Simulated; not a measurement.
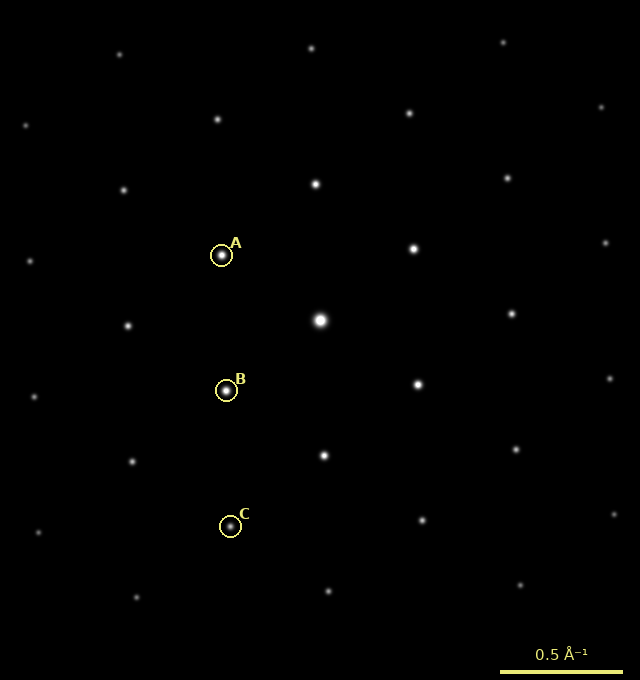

Kinematic zone-axis pattern, calculated for 300 keV electrons with B = 1 Å². The zone axis points towards the electron source and the pattern is seen from the source side.

Crystal: Ni₃Ge, space group Pm-3m (No. 221), a = 3.578 Å. Structure: the geometry relaxed with the program, DFT PBE, scalar-relativistic, plane waves, PAW.

Spot A is indexed -1 1 -1 and spot B -1 1 1.

Q: Index the other marked spot.

A: C = −A + 2B = -1 1 3 (d = 1.079 Å).

Q: Give [uvw].

A: The cross product of A and B is parallel to [110]; every spot obeys hu + kv + lw = 0.

Q: What are the spacings of A and B and the angle between them?

A: d(A) = 2.066 Å, d(B) = 2.066 Å, and the angle is 70.5°.

Run time: the PBE cell relaxation behind this (4 atoms in its input) took 1.9 min of wall time on one thread (processor not recorded). The program was a development build.
